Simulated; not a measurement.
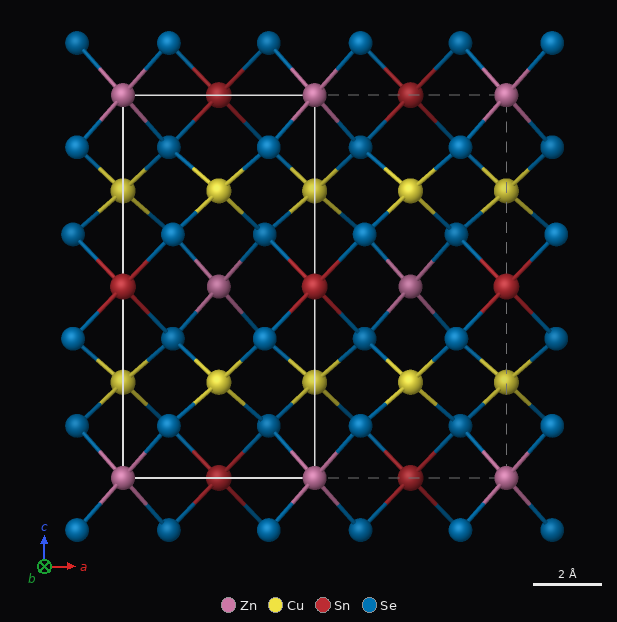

The figure gives a ball-and-stick picture of the atoms, viewed along the b axis. The drawing covers 2×1×1 cells, and the solid lines enclose one conventional unit cell. Some neighbours outside the box are added.

Cell: a = 5.66 Å, b = 5.66 Å, c = 11.31 Å, α = 90.00°, β = 90.00°, γ = 90.00°.

A stick is drawn for Cu–Se up to 3.00 Å, Se–Sn up to 3.27 Å, Se–Zn up to 3.10 Å (cut-off distances).

The composition is ZnCu2SnSe4.

### Give the crystal system and centring.

Body-centred tetragonal.

### How many neighbours does Zn have, and of what kind?

Four Se in a distorted tetrahedral arrangement at about 2.5 Å.

### How many neighbours does Sn have, and of what kind?

Four Se in a tetrahedral arrangement at about 2.6 Å.

### How far does the bonding extend?

The bonds build a three-dimensional framework.

Provenance: a structure as deposited in the Crystallography Open Database. It was relaxed with the program, DFT PBEsol, scalar-relativistic, plane waves, PAW.

A run of the PBEsol cell relaxation behind this (8 atoms in its input) took 6.9 min of wall time on 2 threads of Intel Xeon Platinum 8259CL (Skylake/Cascade Lake), with a peak memory of 1.3 GiB. The host was shared, and the program was a development build.
